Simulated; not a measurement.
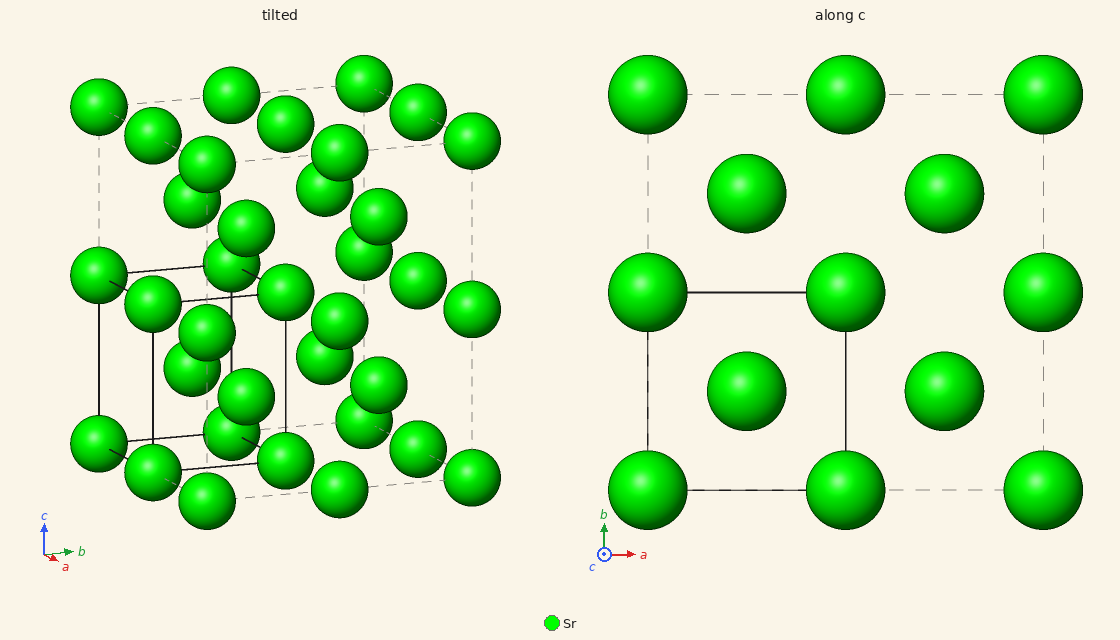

A spheres-only rendering, viewed slightly off an axis and along the c axis. The drawing covers 2×2×2 cells, and the solid lines enclose one conventional unit cell. Cell: a = 4.647 Å, b = 4.647 Å, c = 5.598 Å, α = 90.00°, β = 90.00°, γ = 90.00°.

What is this?

The element is strontium. Space group I4/mmm (No. 139), lattice body-centred tetragonal. The cell holds two atoms. The Sr atoms are each bonded to eight Sr in a distorted cubic arrangement at about 4.3 Å.

The initial geometry was a structure as deposited in the Crystallography Open Database. The cell was then strained or its atoms displaced on purpose. A calculation with the program used it as input.

Run time: the PBEsol single point behind this took 3.6 s (wall time) on one thread of Arm Neoverse V1, with a peak memory of 0.31 GiB. The host was shared, and the program was a development build.
